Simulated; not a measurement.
# A series of single points on TaSeS

System: TaSeS (P3m1, 3 atoms in the cell).
Method: Kohn-Sham DFT of a periodic cell, PBEsol, built-in PAW, no spin polarisation.

The 6 runs differ only in the geometry, by an even scaling of the cell at fixed fractional positions. The structure derives from a Materials Project entry.

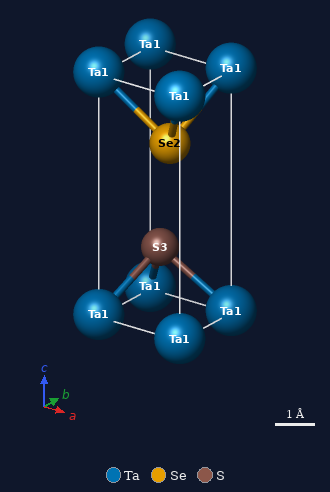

Figure 1. The structure of run 4 (ball-and-stick view of the cell of the calculation, seen slightly off an axis; atoms are numbered from 1 in the order of the input).

## Input of run 4
```yaml
crystal:
  lattice:
    - [3.4560657009, 0.0, 0.0]
    - [-1.7280328505, 2.9930406942, 0.0]
    - [0.0, 0.0, 6.44233501]
  atoms:
    - { symbol: Ta, position: [0.0, 0.0, 0.010597] }
    - { symbol: Se, position: [0.6666666667, 0.3333333333, 0.743908] }
    - { symbol: S, position: [0.3333333333, 0.6666666667, 0.245495] }
hamiltonian:
  xc: pbesol
  pseudopotentials: { kind: paw }
kpoints:
  mp_grid: { grid: [9, 9, 4] }
scf:
  occupations: { method: fermi_dirac, width: 0.05 }
output:
  forces: true
  stress: true
  eigenvalues: true
```

Command:
```bash
dft run input.yaml --threads 2 --pin off --max-ram 5632MiB --backend cpu --events-out ev --progress --plain --runs-dir out
```

Run 5 differs from it as follows:
```diff
-    - [3.4560657009, 0.0, 0.0]
-    - [-1.7280328505, 2.9930406942, 0.0]
-    - [0.0, 0.0, 6.44233501]
+    - [3.4785083149, 0.0, 0.0]
+    - [-1.7392541575, 3.012476568, 0.0]
+    - [0.0, 0.0, 6.4841695265]
```

## Results, with one run withheld

```csv
run,volume per atom (Å³),"free energy per atom, from the lowest run given (meV)",pressure (GPa)
1,20.471,4.13,2.89
2,20.907,0.00,0.20
3,21.342,2.79,−2.21
4,22.213,26.40,−6.32
5,22.649,?,?
6,23.085,70.09,−9.63
```

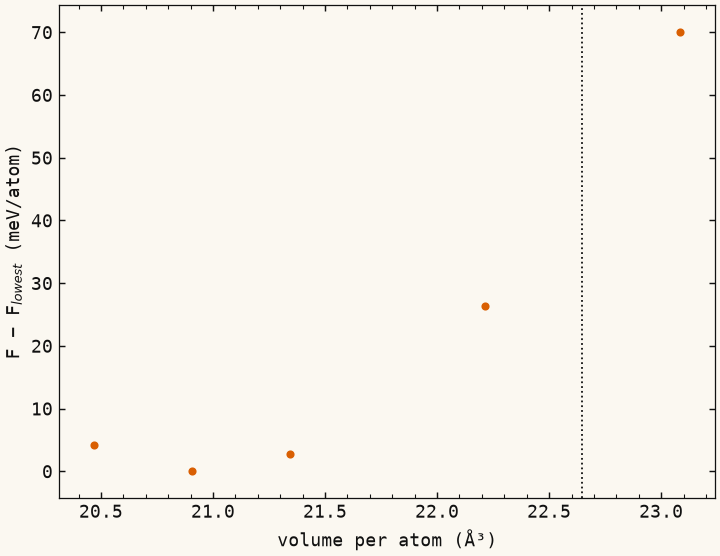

Figure 2. Free energy per atom of the runs given; the dotted line marks run 5.

Fit the runs given and predict run 5.

A cubic polynomial in V^(−2/3) (the Birch–Murnaghan form), fitted to the 5 runs given, misses them by at most 0.01 meV per atom. With x = V^(−2/3) − 0.12905 Å⁻², it reads F = 6.7967 − 5290.6 x + 1.0227e+06 x² + 1.1466e+06 x³ (meV per atom). At run 5 it gives 46.00 meV per atom, and the run itself gives 46.00. The slope of the fit gives a pressure −dF/dV of −8.06 GPa there, and the run prints −8.07 GPa. The fit has its minimum at 20.941 Å³ per atom, where V d²F/dV² gives 122 GPa. Cell shape and fractional positions are held, so this is the stiffness under even scaling; the relaxed bulk modulus wasn't computed and can be far lower in a crystal of layers, chains or molecules like this one.

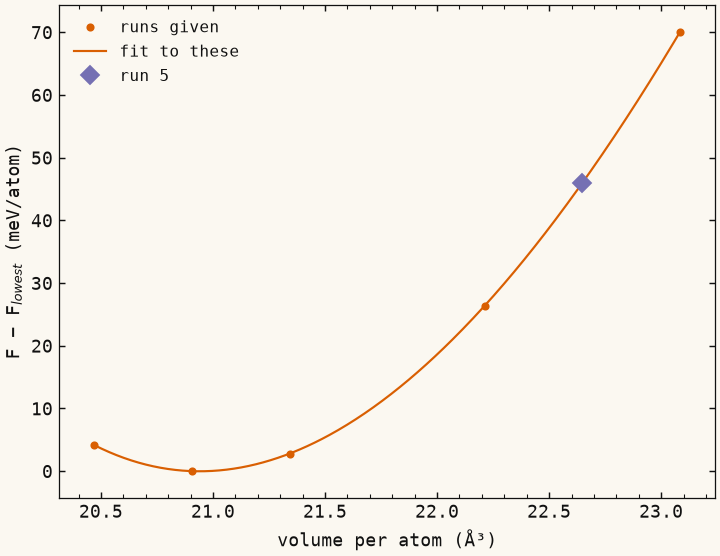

Figure 3. The fit and the withheld run.

## Output, shortened to warnings, some set-up lines, iterations and results (run 5)
```
Basis set: ecut = 420 eV, 1323 PW (Γ), exchange–correlation on 48×48×90 points (8 copies of the dense FFT grid, shifted against one another)
Symmetry: 6 space group operations
k-points: 43 of 324 (time reversal used)
Initial density: superposition of atomic densities (neutral atoms: chi_scale 0, normalization atom), corrected by the library's trained network
[...]
SCF iter   1: F=—  HF=-16118.316995 eV  |F-HF|=—  |Δ(HF+E_count)|=         —  Δρ=4.15e-3  dr2=2.28e-2  ethr=1.77e-3  ⟨swp⟩=5.7  Hψ=4479  notcnv=0
SCF iter   2: F=—  HF=-16118.314089 eV  |F-HF|=—  |Δ(HF+E_count)|=   2.91e-3  Δρ=1.58e-3  dr2=1.40e-3  ethr=6.51e-5  ⟨swp⟩=2.8  Hψ=2109  notcnv=0
SCF iter   3: F=—  HF=-16118.313591 eV  |F-HF|=—  |Δ(HF+E_count)|=   4.97e-4  Δρ=5.36e-4  dr2=3.93e-4  ethr=4.00e-6  ⟨swp⟩=2.0  Hψ=1658  notcnv=0
SCF iter   4: F=—  HF=-16118.313460 eV  |F-HF|=—  |Δ(HF+E_count)|=   1.32e-4  Δρ=2.06e-4  dr2=6.19e-5  ethr=1.12e-6  ⟨swp⟩=2.0  Hψ=1625  notcnv=0
SCF iter   5: F=—  HF=-16118.313456 eV  |F-HF|=—  |Δ(HF+E_count)|=   4.15e-6  Δρ=4.40e-5  dr2=2.07e-6  ethr=1.77e-7  ⟨swp⟩=2.0  Hψ=1218  notcnv=0
SCF iter   6: F=-16118.313455 eV  HF=-16118.313455 eV  |F-HF|=5.59e-8  |Δ(HF+E_count)|=   3.49e-7  Δρ=1.04e-5  dr2=9.67e-8  ethr=2.86e-10  ⟨swp⟩=3.5  Hψ=3957  notcnv=0
SCF 1 converged in 6 iterations: F = -16118.313455 eV  dr2 = 9.67e-8
SCF converged after 6 iterations
Free energy (F): -16118.313455 eV
Harris-Foulkes:  -16118.313455 eV  (|F-HF|=5.59e-8)
Internal energy: -16118.297849 eV  (E = F + TS)
E sigma→0 (E₀):  -16118.305652 eV
Entropy (-TS):   -0.015607 eV (-5.202 meV/atom)
Fermi energy:    9.589268 eV
--- Per-component energies (eV) ---
  E_band       = -587.348111
  E_kinetic    = 586.702832
  E_local      = -4069.950913  (includes V_loc(G=0)·N_el)
  E_nonlocal   = -547.734844
  E_hartree    = 1866.439810
  E_xc         = -414.859968
  E_vxc        = -387.198506  (∫ρ·V_xc dr)
  E_paw        = -10724.093745  (= ΣΔE_a)
  E_vpaw       = 97.965521  (= ΣTr[D̂ρ^β])
  E_aug_tail   = -0.000439  (compensation charges beyond the density's cutoff)
  E_ewald      = -2816.084628
  E_core_change = 1.284046  (= ΣΔE_core)
  E_smearing   = -0.015607  (= −TS)
  E_closure    = 0.000000  (closes the sum)
  Σ components = -16118.313455   (vs F -16118.313455, Δ=0.00e0)
--- Forces (eV/Å), atoms counted from 1 ---
  atom   1  Ta    -0.00000000     0.00000000    -0.01872179
  atom   2  Se     0.00000000     0.00000000     0.94156647
  atom   3  S     -0.00000000    -0.00000000    -0.92313451
  max |Σ_I F_I| component: 2.90e-4 eV/Å
--- Stress (GPa, compression-positive) ---
       -8.061801       0.000000      -0.000000
        0.000000      -8.061801       0.000000
       -0.000000       0.000000      -8.072622
  P = ⅓ Tr σ = -8.0654 GPa (-80.654 kbar)
```

Notes: Spin–orbit coupling is left out, which matters for Ta. The cell holds an odd number of electrons but the run has no spin polarisation.
